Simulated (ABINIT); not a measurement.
**Run report: MgS, dielectric calculation (part 2 of 2)**

The same run, continued: MgS (Fm-3m, 2 atoms in the cell); Kohn-Sham DFT of a periodic cell, PBE, PseudoDojo NC SR PBE v0.4.1 standard, no spin polarisation (ABINIT 10.8.3); cutoff 1088.46 eV, 4×4×4 k-mesh, fixed occupations. The structure derives from an entry of the Crystallography Open Database.

Geometry of the input (Å; fractional positions):
```
0.0000  2.6016  2.6016
2.6016  0.0000  2.6016
2.6016  2.6016  0.0000
S  0.5000  0.5000  0.5000
Mg 0.0000  0.0000  0.0000
```

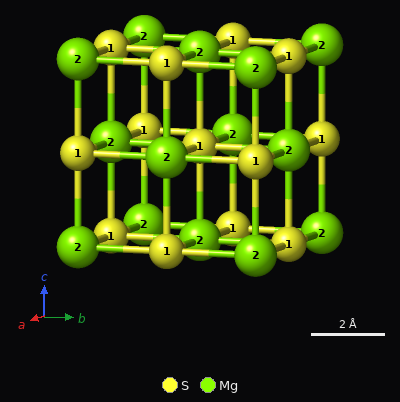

The structure (ball-and-stick view of the cell 4 times as large as that of the calculation, set on its symmetry axes, seen slightly off an axis; atoms are numbered from 1 in the order of the input). An atom can appear more than once, as a periodic image.

Output, continued:
```
================================================================================
== DATASET  2 ==================================================================

--- !DatasetInfo
iteration_state: {dtset: 2, }
dimensions: {natom: 2, nkpt: 128, mband: 8, nsppol: 1, nspinor: 1, nspden: 1, mpw: 2883, }
cutoff_energies: {ecut:  40.0, pawecutdg:  -1.0, }
electrons: {nelect:   1.60000000E+01, charge:   0.00000000E+00, occopt:   1.00000000E+00, tsmear:   1.00000000E-02, }
meta: {optdriver: 1, rfelfd: 2, }
...

 mkfilename : getwfk/=0, take file _WFK from output of DATASET   1.

 Exchange-correlation functional for the present dataset will be:
  GGA: Perdew-Burke-Ernzerhof functional - ixc=11
  J.P.Perdew, K.Burke, M.Ernzerhof, PRL 77, 3865 (1996)

 Real(R)+Recip(G) space primitive vectors, cartesian coordinates (Bohr,Bohr^-1):
 R(1)=  0.0000000  4.9164060  4.9164060  G(1)= -0.1017003  0.1017003  0.1017003
 R(2)=  4.9164060  0.0000000  4.9164060  G(2)=  0.1017003 -0.1017003  0.1017003
 R(3)=  4.9164060  4.9164060  0.0000000  G(3)=  0.1017003  0.1017003 -0.1017003
 Unit cell volume ucvol=  2.3766937E+02 bohr^3
 Angles (23,13,12)=  6.00000000E+01  6.00000000E+01  6.00000000E+01 degrees
 setup1 : take into account q-point for computing boxcut.

 getcut: wavevector=  0.0000  0.0000  0.0000  ngfft=  40  40  40
         ecut(hartree)=     40.000   => boxcut(ratio)=   2.02070
--------------------------------------------------------------------------------

 ==>  initialize data related to q vector <==

 The list of irreducible perturbations for this q vector is:
    1)    idir= 1    ipert=   3
    2)    idir= 2    ipert=   3
    3)    idir= 3    ipert=   3

================================================================================

--------------------------------------------------------------------------------
 Perturbation wavevector (in red.coord.)   0.000000  0.000000  0.000000
 Perturbation : derivative vs k along direction   1
 The set of symmetries contains only one element for this perturbation.
 symkpt : not enough symmetry to change the number of k points.

--------------------------------------------------------------------------------

--------------------------------------------------------------------------------

 Initialisation of the first-order wave-functions :
  ireadwf=   0

--- !BeginCycle
iteration_state: {dtset: 2, }
solver: {iscf: -3, nstep: 80, nline: 4, wfoptalg: 0, }
tolerances: {tolwfr: 1.00E-18, }
...

     iter   2DEtotal(Ha)        deltaE(Ha) residm    vres2
-ETOT  1  -21.860537050199     -2.186E+01 1.510E-01 0.000E+00
 ETOT  2  -21.877373133409     -1.684E-02 2.975E-04 0.000E+00
 ETOT  3  -21.877407941172     -3.481E-05 1.110E-06 0.000E+00
 ETOT  4  -21.877408053227     -1.121E-07 5.246E-09 0.000E+00
 ETOT  5  -21.877408053646     -4.195E-10 3.104E-11 0.000E+00
 ETOT  6  -21.877408053648     -1.762E-12 1.916E-13 0.000E+00
 ETOT  7  -21.877408053648     -4.619E-14 1.191E-15 0.000E+00
 ETOT  8  -21.877408053648      3.553E-15 8.183E-18 0.000E+00
 ETOT  9  -21.877408053648      3.553E-15 9.895E-19 0.000E+00

 At SCF step    9   max residual=  9.90E-19 < tolwfr=  1.00E-18 =>converged.
================================================================================

 ----iterations are completed or convergence reached----

 Mean square residual over all n,k,spin=   48.061E-20; max=  98.952E-20
 dfpt_looppert : ek2=    3.9199046518E+01
          f-sum rule ratio=    1.0004799506E+00
 Expectation of eigenvalue derivatives (hartree) for nkpt= 128  k points:
  (in case of degenerate eigenvalues, averaged derivative)
 kpt#   1, nband=  8, wtk=  0.00781, kpt= -0.1250 -0.2500  0.0000 (reduced coord)
  -0.00001   -0.00009    0.00013    0.00018   -0.02717   -0.08143    0.10770    0.15924
 prteigrs : prtvol=0 or 1, do not print more k-points.

 2DEtotal=   -0.2187740805E+02 Ha. Also 2DEtotal=   -0.595314600609E+03 eV
    (  non-var. 2DEtotal :   -2.1877408052E+01 Ha)

--------------------------------------------------------------------------------
 Perturbation wavevector (in red.coord.)   0.000000  0.000000  0.000000
 Perturbation : derivative vs k along direction   2
 The set of symmetries contains only one element for this perturbation.
 symkpt : not enough symmetry to change the number of k points.

--------------------------------------------------------------------------------

--------------------------------------------------------------------------------

 Initialisation of the first-order wave-functions :
  ireadwf=   0

--- !BeginCycle
iteration_state: {dtset: 2, }
solver: {iscf: -3, nstep: 80, nline: 4, wfoptalg: 0, }
tolerances: {tolwfr: 1.00E-18, }
...

     iter   2DEtotal(Ha)        deltaE(Ha) residm    vres2
-ETOT  1  -21.860537049922     -2.186E+01 1.510E-01 0.000E+00
 ETOT  2  -21.877373133132     -1.684E-02 2.975E-04 0.000E+00
 ETOT  3  -21.877407940894     -3.481E-05 1.110E-06 0.000E+00
 ETOT  4  -21.877408052949     -1.121E-07 5.246E-09 0.000E+00
 ETOT  5  -21.877408053369     -4.195E-10 3.104E-11 0.000E+00
 ETOT  6  -21.877408053370     -1.762E-12 1.916E-13 0.000E+00
 ETOT  7  -21.877408053370     -4.263E-14 1.191E-15 0.000E+00
 ETOT  8  -21.877408053370      1.776E-14 8.183E-18 0.000E+00
 ETOT  9  -21.877408053370      1.066E-14 9.895E-19 0.000E+00

 At SCF step    9   max residual=  9.90E-19 < tolwfr=  1.00E-18 =>converged.
================================================================================

 ----iterations are completed or convergence reached----

 Mean square residual over all n,k,spin=   48.003E-20; max=  98.952E-20
 dfpt_looppert : ek2=    3.9199046518E+01
          f-sum rule ratio=    1.0004799505E+00
 Expectation of eigenvalue derivatives (hartree) for nkpt= 128  k points:
  (in case of degenerate eigenvalues, averaged derivative)
 kpt#   1, nband=  8, wtk=  0.00781, kpt= -0.1250 -0.2500  0.0000 (reduced coord)
  -0.00003    0.00064    0.00011    0.00009   -0.12660    0.44986    0.07408    0.08674
 prteigrs : prtvol=0 or 1, do not print more k-points.

 2DEtotal=   -0.2187740805E+02 Ha. Also 2DEtotal=   -0.595314600601E+03 eV
    (  non-var. 2DEtotal :   -2.1877408052E+01 Ha)

--------------------------------------------------------------------------------
 Perturbation wavevector (in red.coord.)   0.000000  0.000000  0.000000
 Perturbation : derivative vs k along direction   3
 The set of symmetries contains only one element for this perturbation.
 symkpt : not enough symmetry to change the number of k points.

--------------------------------------------------------------------------------

--------------------------------------------------------------------------------

 Initialisation of the first-order wave-functions :
  ireadwf=   0

--- !BeginCycle
iteration_state: {dtset: 2, }
solver: {iscf: -3, nstep: 80, nline: 4, wfoptalg: 0, }
tolerances: {tolwfr: 1.00E-18, }
...

     iter   2DEtotal(Ha)        deltaE(Ha) residm    vres2
-ETOT  1  -21.860537049645     -2.186E+01 1.510E-01 0.000E+00
 ETOT  2  -21.877373132855     -1.684E-02 2.975E-04 0.000E+00
 ETOT  3  -21.877407940617     -3.481E-05 1.110E-06 0.000E+00
 ETOT  4  -21.877408052672     -1.121E-07 5.246E-09 0.000E+00
 ETOT  5  -21.877408053091     -4.194E-10 3.104E-11 0.000E+00
 ETOT  6  -21.877408053093     -1.780E-12 1.916E-13 0.000E+00
 ETOT  7  -21.877408053093     -2.842E-14 1.191E-15 0.000E+00
 ETOT  8  -21.877408053093      1.066E-14 8.183E-18 0.000E+00
 ETOT  9  -21.877408053093      1.421E-14 9.895E-19 0.000E+00

 At SCF step    9   max residual=  9.90E-19 < tolwfr=  1.00E-18 =>converged.
================================================================================

 ----iterations are completed or convergence reached----

 Mean square residual over all n,k,spin=   48.092E-20; max=  98.952E-20
 dfpt_looppert : ek2=    3.9199046518E+01
          f-sum rule ratio=    1.0004799505E+00
 Expectation of eigenvalue derivatives (hartree) for nkpt= 128  k points:
  (in case of degenerate eigenvalues, averaged derivative)
 kpt#   1, nband=  8, wtk=  0.00781, kpt= -0.1250 -0.2500  0.0000 (reduced coord)
   0.00002   -0.00028   -0.00012   -0.00013    0.07689   -0.18421   -0.09089   -0.12299
 prteigrs : prtvol=0 or 1, do not print more k-points.

 2DEtotal=   -0.2187740805E+02 Ha. Also 2DEtotal=   -0.595314600594E+03 eV
    (  non-var. 2DEtotal :   -2.1877408052E+01 Ha)
================================================================================

 ---- first-order wavefunction calculations are completed ----

 Total localisation tensor (bohr^2) in cartesian coordinates
  WARNING : still subject to testing - especially symmetries.
      direction              matrix element
   alpha     beta       real part   imaginary part
     1        1       1.2468029731    0.0000000000
     1        2       0.6234014865    0.0000000000
     1        3       0.6234014865    0.0000000000
     2        1       0.6234014865    0.0000000000
     2        2       1.2468029731   -0.0000000000
     2        3       0.6234014866   -0.0000000000
     3        1       0.6234014865    0.0000000000
     3        2       0.6234014866   -0.0000000000
     3        3       1.2468029731   -0.0000000000

 respfn : d/dk was computed, but no 2DTE, so no DDB output.

================================================================================
== DATASET  3 ==================================================================

--- !DatasetInfo
iteration_state: {dtset: 3, }
dimensions: {natom: 2, nkpt: 128, mband: 8, nsppol: 1, nspinor: 1, nspden: 1, mpw: 2883, }
cutoff_energies: {ecut:  40.0, pawecutdg:  -1.0, }
electrons: {nelect:   1.60000000E+01, charge:   0.00000000E+00, occopt:   1.00000000E+00, tsmear:   1.00000000E-02, }
meta: {optdriver: 1, rfelfd: 3, }
...

 mkfilename : getwfk/=0, take file _WFK from output of DATASET   1.

 mkfilename : getddk/=0, take file _1WF from output of DATASET   2.

 Exchange-correlation functional for the present dataset will be:
  GGA: Perdew-Burke-Ernzerhof functional - ixc=11
  J.P.Perdew, K.Burke, M.Ernzerhof, PRL 77, 3865 (1996)

 Real(R)+Recip(G) space primitive vectors, cartesian coordinates (Bohr,Bohr^-1):
 R(1)=  0.0000000  4.9164060  4.9164060  G(1)= -0.1017003  0.1017003  0.1017003
 R(2)=  4.9164060  0.0000000  4.9164060  G(2)=  0.1017003 -0.1017003  0.1017003
 R(3)=  4.9164060  4.9164060  0.0000000  G(3)=  0.1017003  0.1017003 -0.1017003
 Unit cell volume ucvol=  2.3766937E+02 bohr^3
 Angles (23,13,12)=  6.00000000E+01  6.00000000E+01  6.00000000E+01 degrees
 setup1 : take into account q-point for computing boxcut.

 getcut: wavevector=  0.0000  0.0000  0.0000  ngfft=  40  40  40
         ecut(hartree)=     40.000   => boxcut(ratio)=   2.02070
--------------------------------------------------------------------------------

 ==>  initialize data related to q vector <==

 The list of irreducible perturbations for this q vector is:
    1)    idir= 1    ipert=   4

================================================================================

 The perturbation idir=   2  ipert=   4 is
 symmetric of a previously calculated perturbation.
 So, its SCF calculation is not needed.

 The perturbation idir=   3  ipert=   4 is
 symmetric of a previously calculated perturbation.
 So, its SCF calculation is not needed.

--------------------------------------------------------------------------------
 Perturbation wavevector (in red.coord.)   0.000000  0.000000  0.000000
 Perturbation : homogeneous electric field along direction   1
 The set of symmetries contains only one element for this perturbation.
 symkpt : not enough symmetry to change the number of k points.

--------------------------------------------------------------------------------

--------------------------------------------------------------------------------

 Initialisation of the first-order wave-functions :
  ireadwf=   0

--- !BeginCycle
iteration_state: {dtset: 3, }
solver: {iscf: 7, nstep: 80, nline: 4, wfoptalg: 0, }
tolerances: {tolvrs: 1.00E-10, }
...

     iter   2DEtotal(Ha)        deltaE(Ha) residm    vres2
-ETOT  1  -92.505952670440     -9.251E+01 2.587E+00 4.486E+04
 ETOT  2  -101.88253238373     -9.377E+00 7.870E-02 4.633E+03
 ETOT  3  -103.27094941550     -1.388E+00 7.728E-03 3.938E+01
 ETOT  4  -103.28168738655     -1.074E-02 8.003E-05 2.757E-01
 ETOT  5  -103.28172141910     -3.403E-05 1.718E-07 1.099E-02
 ETOT  6  -103.28172358673     -2.168E-06 1.001E-08 4.959E-05
 ETOT  7  -103.28172359875     -1.202E-08 4.811E-11 1.012E-06
 ETOT  8  -103.28172359896     -2.086E-10 7.058E-13 1.236E-08
 ETOT  9  -103.28172359896     -2.260E-12 1.623E-14 4.856E-10
 ETOT 10  -103.28172359896     -6.963E-13 4.430E-16 5.686E-12

 At SCF step   10       vres2   =  5.69E-12 < tolvrs=  1.00E-10 =>converged.
-open ddk wf file :runo_DS2_1WF7
-open ddk wf file :runo_DS2_1WF8
-open ddk wf file :runo_DS2_1WF9
================================================================================

 ----iterations are completed or convergence reached----

 Mean square residual over all n,k,spin=   77.450E-18; max=  44.304E-17

 2DEtotal=   -0.1032817236E+03 Ha. Also 2DEtotal=   -0.281043887300E+04 eV
    (  non-var. 2DEtotal :   -1.0328172369E+02 Ha)
================================================================================

 ---- first-order wavefunction calculations are completed ----

 ==> Compute Derivative Database <==
 The violation of the charge neutrality conditions
 by the effective charges is as follows :
    atom        electric field
 displacement     direction
       1               1       -0.006978        0.000000
       1               2        0.000000        0.000000
       1               3       -0.000000        0.000000
       2               1        0.000000        0.000000
       2               2       -0.006978        0.000000
       2               3        0.000000        0.000000
       3               1       -0.000000        0.000000
       3               2       -0.000000        0.000000
       3               3       -0.006978        0.000000

 Effective charge tensors after
 imposition of the charge neutrality (if requested by user),
 and eventual restriction to some part :
   atom    displacement
         1         1   -2.340256E+00   -1.148712E-15   -1.141572E-15
         1         2    1.835553E-16   -2.340256E+00    1.155853E-15
         1         3   -1.835553E-16    1.148712E-15   -2.340256E+00
         2         1    2.340256E+00    1.148712E-15    1.141572E-15
         2         2   -1.835553E-16    2.340256E+00   -1.155853E-15
         2         3    1.835553E-16   -1.148712E-15    2.340256E+00
 Now, the imaginary part of the dynamical matrix is zeroed

  Dielectric tensor, in cartesian coordinates,
     j1       j2             matrix element
  dir pert dir pert     real part    imaginary part

   1    4   1    4         5.4579439938        -0.0000000000

   2    4   2    4         5.4579439938        -0.0000000000

   3    4   3    4         5.4579439938        -0.0000000000

  Effective charges, in cartesian coordinates,
  (from electric field response)
   if specified in the inputs, charge neutrality has been imposed
     j1       j2             matrix element
  dir pert dir pert     real part    imaginary part

   1    1   1    4        -2.3402555678         0.0000000000
   1    2   1    4         2.3402555678         0.0000000000

   2    1   2    4        -2.3402555678         0.0000000000
   2    2   2    4         2.3402555678         0.0000000000

   3    1   3    4        -2.3402555678         0.0000000000
   3    2   3    4         2.3402555678         0.0000000000

== END DATASET(S) ==============================================================
================================================================================

 -outvars: echo values of variables after computation  --------
            acell      1.0000000000E+00  1.0000000000E+00  1.0000000000E+00 Bohr
           etotal1    -7.0538454591E+01
           etotal2    -2.1877408053E+01
           etotal3    -1.0328172360E+02
            fcart1    -0.0000000000E+00 -0.0000000000E+00 -0.0000000000E+00
                      -0.0000000000E+00 -0.0000000000E+00 -0.0000000000E+00
            fcart3     0.0000000000E+00  0.0000000000E+00  0.0000000000E+00
                       0.0000000000E+00  0.0000000000E+00  0.0000000000E+00
            rprim      0.0000000000E+00  4.9164059721E+00  4.9164059721E+00
                       4.9164059721E+00  0.0000000000E+00  4.9164059721E+00
                       4.9164059721E+00  4.9164059721E+00  0.0000000000E+00
           strten1    -3.7741726203E-05 -3.7741726203E-05 -3.7741726203E-05
                       0.0000000000E+00  0.0000000000E+00  0.0000000000E+00
           strten3     0.0000000000E+00  0.0000000000E+00  0.0000000000E+00
                       0.0000000000E+00  0.0000000000E+00  0.0000000000E+00
           xangst      2.6016499982E+00  2.6016499982E+00  2.6016499982E+00
                       0.0000000000E+00  0.0000000000E+00  0.0000000000E+00
             xred      5.0000000000E-01  5.0000000000E-01  5.0000000000E-01
                       0.0000000000E+00  0.0000000000E+00  0.0000000000E+00
 Calculation completed.
```

Results in brief:

```csv
quantity,value
outcome,converged
space group (tolerance 0.01 Å),Fm-3m (225)
electrons treated,16
free energy,−1919.4491 eV
Fermi energy,4.177 eV
pressure,1.11 GPa
largest force (length of the vector),under 0.001 eV/Å
"ε∞ (xx, yy, zz)","5.46, 5.46, 5.46"
Born charges (mean of the diagonal),S1 (−2.34 e); Mg2 (2.34 e)
wall time,57 s (CPU time 3.8 min)
peak memory,0.44 GiB
```

Notes:

The k-point mesh may be coarse for a cell of this size, so the results may not be converged.
